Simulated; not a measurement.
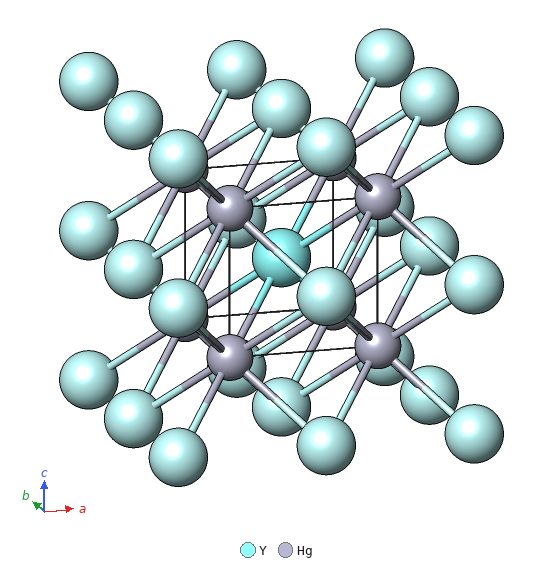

The figure gives a ball-and-stick picture of the atoms, viewed slightly off an axis. Thin lines show the conventional unit cell, with boundary atoms drawn in all their periodic places. Bonded atoms from the next cells complete the picture, in fainter colours.

- This is YHg.
- It is primitive cubic, space group Pm-3m (No. 221).
- The structure is of the kind named caesium chloride (CsCl, B2) type.
- Content of the cell: 1 Y, 1 Hg (Z = 1).
- About every Y there are eight Hg in a cubic arrangement. Each Hg atom is coordinated by eight Y in a cubic arrangement.
- The bonds build a three-dimensional framework.

The structure comes from a structure as deposited in the Crystallography Open Database. The cell was then strained or its atoms displaced on purpose. A calculation with the program used it as input.

Run time: the run behind this (2 atoms in its input) needed 5 s (wall time) on one thread (processor not recorded). The program was a development build.
